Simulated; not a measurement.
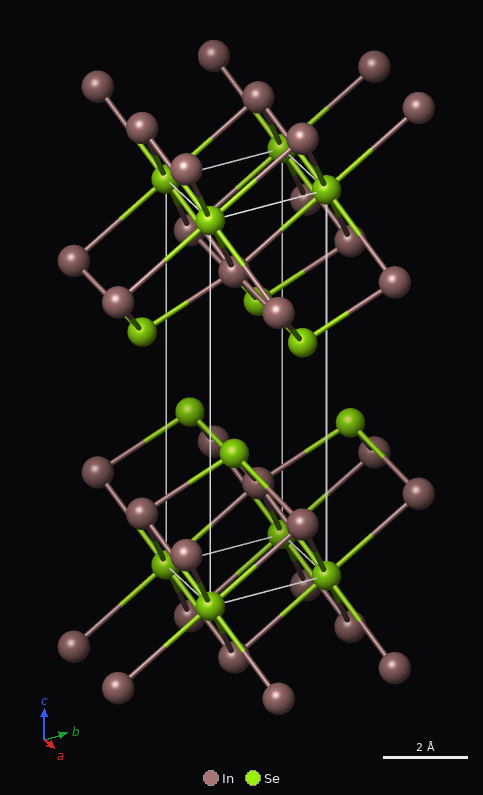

This ball-and-stick model is shown slightly off an axis. One unit cell is framed, with atoms on its boundary repeated. The first bonded neighbours in the surrounding cells are also shown.

Summary of the structure:

The formula is In2Se3. Within 0.01 Å the space group is P-3m1 (No. 164), primitive hexagonal. One cell contains 2 In, 3 Se, 5 atoms in all. Each In atom has six Se in a distorted octahedral arrangement at about 2.6 to 2.9 Å around it. The bonds build In2Se3 layers parallel to (001).

The structure was taken from a structure listed in the Materials Project. It is drawn as it came out of a relaxation with DFT, r2SCAN+rVV10, plane waves, PAW.

Timing: the r2SCAN+rVV10 relaxation behind this (5 atoms in its input) took 3.6 min of wall time on 2 threads of AMD EPYC 7R13 (Zen 3), with a peak memory of 1.3 GiB. The host was shared, and the program was a development build.
